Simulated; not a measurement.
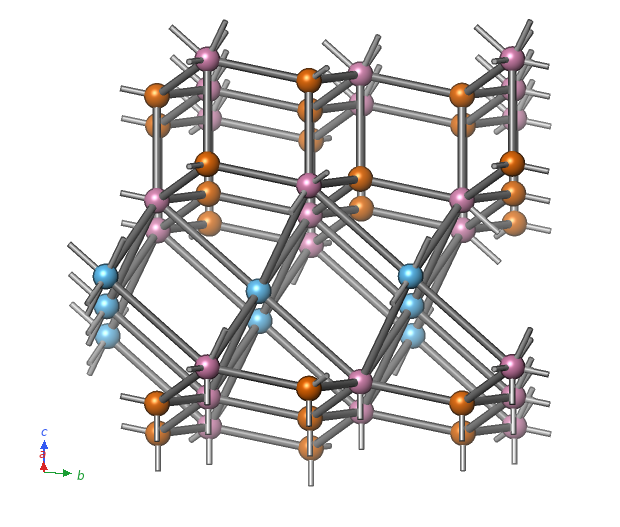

A cut-out of a periodic net derived from a crystal structure. Nodes are coloured by topological kind. Short stubs are edges that leave the cut-out.

Q: Describe the net.

A: A trinodal (4,6,7)-connected, three-periodic net.

Q: Give point symbol and coordination sequence of each kind of node.

A: 4-connected node: 4^6, sequence 4, 18, 31, 83, 79, 162; 6-connected node: 4^12.6^3, sequence 6, 24, 30, 74, 84, 186; 7-connected node: 4^12.6^9, sequence 7, 15, 46, 53, 121, 117.

Origin of the net. System Zr2SN2 (space group P-3m1, No. 164); source of the atomic positions: the end point of a relaxation with the program, DFT, PBEsol, plane waves, PAW. Bonds are taken as N–Zr below 2.4 Å and S–Zr below 3.1 Å. Simplification: prune 0- and 1-connected atoms, fold 2-connected ones into links. N is a 4-connected node; S is a 6-connected node; Zr is a 7-connected node, in the ratio 2:1:2.

Time and hardware: the PBEsol relaxation behind this (5 atoms in its input) took 36 s of wall time on 2 threads of AMD EPYC 7R13 (Zen 3). The host was shared, and the program was a development build.
